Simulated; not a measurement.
System: TiGa$_{15}$P$_{16}$ (cell charge +1, with a compensating background) (cell with a defect).

Input file:

```
crystal:
  lattice:
    - [-5.5050736039, 5.5050736039, 5.5050736039]
    - [5.5050736039, -5.5050736039, 5.5050736039]
    - [5.5050736039, 5.5050736039, -5.5050736039]
  atoms:
    - { symbol: Ti, position: [0.5009392549, 0.5013883332, 0.001401134], spin: 2.0 }
    - { symbol: Ga, position: [0.5009581853, 0.7549082292, 0.7516387602] }
    - { symbol: Ga, position: [0.5010658901, 0.0014548506, 0.5014541951] }
    - { symbol: Ga, position: [0.754541802, 0.2516733051, 0.0015111217] }
    - { symbol: Ga, position: [0.5009742149, 0.2516509136, 0.2549797491] }
    - { symbol: Ga, position: [0.7545526169, 0.5014458948, 0.7516652869] }
    - { symbol: Ga, position: [0.750770298, 0.7512226594, 0.5047454843] }
    - { symbol: Ga, position: [0.000971993, 0.0014319227, 0.0015085772] }
    - { symbol: Ga, position: [0.7507476514, 0.0047633396, 0.2512300116] }
    - { symbol: Ga, position: [-0.0024189925, 0.2477195922, 0.7477920371] }
    - { symbol: Ga, position: [0.0010261669, 0.5014929731, 0.5014945251] }
    - { symbol: Ga, position: [0.2511665201, 0.7548398392, 0.0014287763] }
    - { symbol: Ga, position: [0.0042340955, 0.75115436, 0.2512101367] }
    - { symbol: Ga, position: [0.2474609063, -0.0018776673, 0.7478927995] }
    - { symbol: Ga, position: [0.2474636921, 0.2478211244, 0.4980973734] }
    - { symbol: Ga, position: [0.2511713342, 0.5014082673, 0.2548735241] }
    - { symbol: P, position: [0.2487565311, 0.5013015199, 0.0013405764] }
    - { symbol: P, position: [0.2505123329, 0.751022396, 0.7509938168] }
    - { symbol: P, position: [0.2514817404, 0.0013164008, 0.5013604392] }
    - { symbol: P, position: [0.5009773741, 0.2493055385, 0.0014346842] }
    - { symbol: P, position: [0.2504866295, 0.2509328724, 0.2510063643] }
    - { symbol: P, position: [0.5009802454, 0.5013719415, 0.7493058732] }
    - { symbol: P, position: [0.5009505475, 0.7518790264, 0.501465712] }
    - { symbol: P, position: [0.7514322319, 0.0014554446, 0.0014482116] }
    - { symbol: P, position: [0.5009314206, 0.0014432455, 0.2518594935] }
    - { symbol: P, position: [0.7505697351, 0.2509584507, 0.7510135635] }
    - { symbol: P, position: [0.7514789949, 0.5014449815, 0.501486373] }
    - { symbol: P, position: [0.0010425135, 0.7519157773, 0.0014434725] }
    - { symbol: P, position: [0.7530879503, 0.7535428993, 0.2535520002] }
    - { symbol: P, position: [0.0009332183, 0.0013110217, 0.7519344971] }
    - { symbol: P, position: [0.0009714551, 0.2518996306, 0.5013868979] }
    - { symbol: P, position: [0.0010626637, 0.5014087946, 0.2519651585] }
  host:
    lattice:
      - [0.0, 2.7525368019, 2.7525368019]
      - [2.7525368019, 0.0, 2.7525368019]
      - [2.7525368019, 2.7525368019, 0.0]
    atoms:
      - { symbol: Ga, position: [0.0, 0.0, 0.0] }
      - { symbol: P, position: [0.25, 0.25, 0.25] }
total_charge: 1
basis:
  ecutwfc: 420
  xc_grid: 2
kpoints:
  mp_grid: { grid: [2, 2, 2], shift: [0.5, 0.5, 0.5] }
hamiltonian:
  xc: pbe
scf:
  occupations: { method: gaussian, width: 0.01 }
output:
  forces: true
  stress: false
  eigenvalues: true
  populations: true
  charged_corrections:
    defect_position: [0.5, 0.5, 0.0]
    epsilon: [[12.8532, 0.0, 0.0], [0.0, 12.8532, 0.0], [0.0, 0.0, 12.8532]]
  write_density: true
  write_potential: true
  elf: true
  volumetric_format: npy
magnetization:
  spin_polarized: true
relax:
  adjacent_minimum: "off"
  f_tol: 0.025
  max_steps: 60
```

Command:

```sh
dft run input.yaml --threads 8 --pin off --max-ram 22528MiB --backend cpu --events-out ev --progress --plain --runs-dir out
```

The fields are those of the relaxed geometry.

The program warned that a starting moment wasn't kept; spin-polarised, but the moments vanished.

Computed with DFT PBE, scalar-relativistic, plane waves, PAW.

Question: Predict the valence pseudo-density and electron localisation function between the atoms.

Answer: Ga–P (2.38 Å): ρ is about 0.52 e/Å³ halfway; the ELF peaks at about 0.90 in the valence shell of P, 0.7 Å from its nucleus, and is about 0.75 at the midpoint.
Ti–P (2.40 Å): ρ is about 0.55 e/Å³ halfway; the ELF peaks at about 0.95 in the valence shell of P, 0.7 Å from its nucleus, and is about 0.70 at the midpoint.

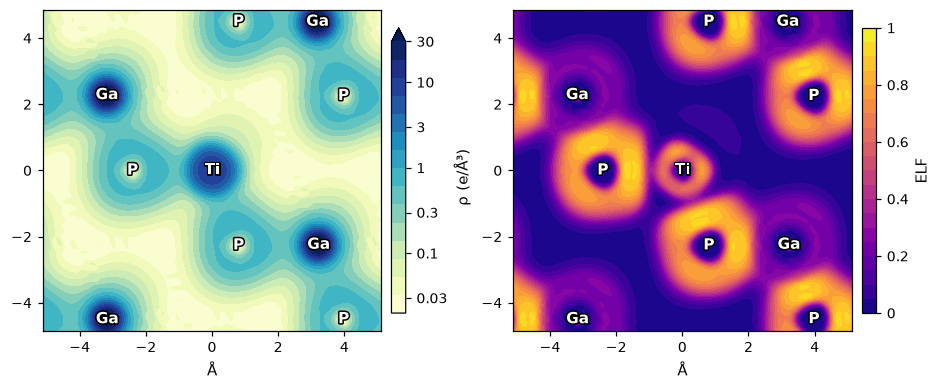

Computed valence pseudo-density and electron localisation function on the (010) plane of the calculation cell, in this order. 

The density is the valence pseudo-density of a PAW calculation; it isn't the true density close to the nuclei.

A run of the PBE relaxation behind this (32 atoms in its input) needed 62 s of wall time on 8 threads of Arm Neoverse V2, with a peak memory of 4.2 GiB. The machine was shared, and the program was a development build.
